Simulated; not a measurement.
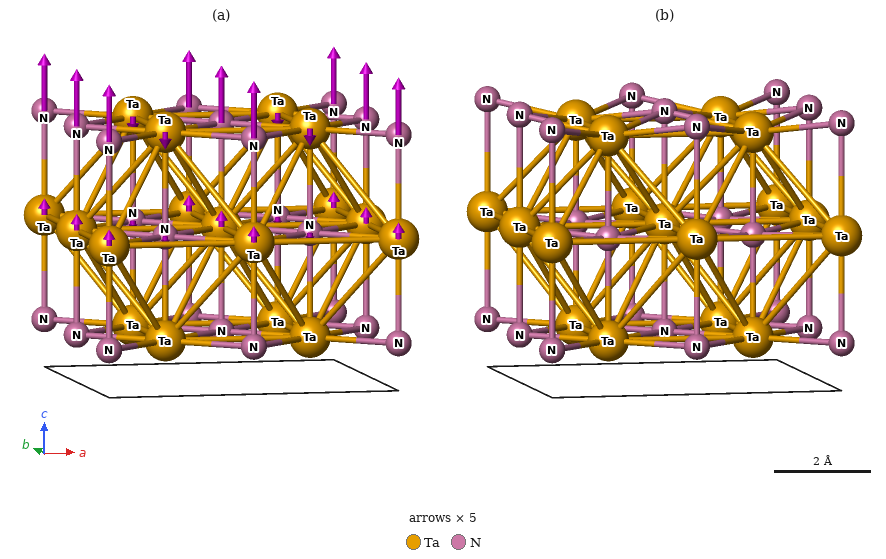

The structure of a slab of composition TaN (cut from the Fm-3m phase) before (left) and after (right) a constrained relaxation, at one scale. The purple arrows give the displacements, 5 times their true length.

Style: ball-and-stick. Shown: the cell of the calculation, outlined in the plane, without the vacuum (origin shifted), slightly off an axis.

Case: clean slab, lower planes held. The slab is the (1 0 0) face of TaN. 8 atoms are held fixed.

Level of theory: DFT PBE+D3(BJ), scalar-relativistic, plane waves, PAW. Settings: plane-wave cutoff 420 eV; k-point mesh 3 × 3 × 1; occupations gaussian; smearing width 0.1 eV; no spin polarisation; dipole correction; atoms relaxed in a fixed cell; force threshold 0.03 eV/Å; at most 70 steps.

### Describe what moved and what it gained.

The largest moves, 0.24 Å, are those of N atoms. By element the largest moves are N 0.24 Å, Ta 0.07 Å. The lattice vectors keep their values. Among the contacts that change: N–Ta 2.193 → 2.364 Å, Ta–Ta 3.101 → 3.002 Å, N–Ta 2.193 → 2.262 Å, Ta–Ta 3.101 → 3.150 Å. Bond angles that change, for instance: Ta–N–Ta 180.0° → 163.7°, Ta–N–Ta 90.0° → 81.8°, Ta–N–Ta 180.0° → 174.4°. Over 3 accepted moves (4 points after the start) the energy falls by 1.125 eV per cell of the calculation. Largest force component left free by the constraints: 1.8 eV/Å at the start, 0.025 eV/Å at the end. 1 step only repeated the SCF at the same geometry.

Cost: a run of the PBE+D3(BJ) relaxation behind this (24 atoms in its input) needed 57 s of wall time on 4 threads of Arm Neoverse V1, with a peak memory of 1.6 GiB. Launch command: `dft run input.yaml --threads 4 --pin off --max-ram 10240MiB --backend cpu --events-out ev --progress --plain --runs-dir out`. The host was shared, so the time is rough. The program was a development build.
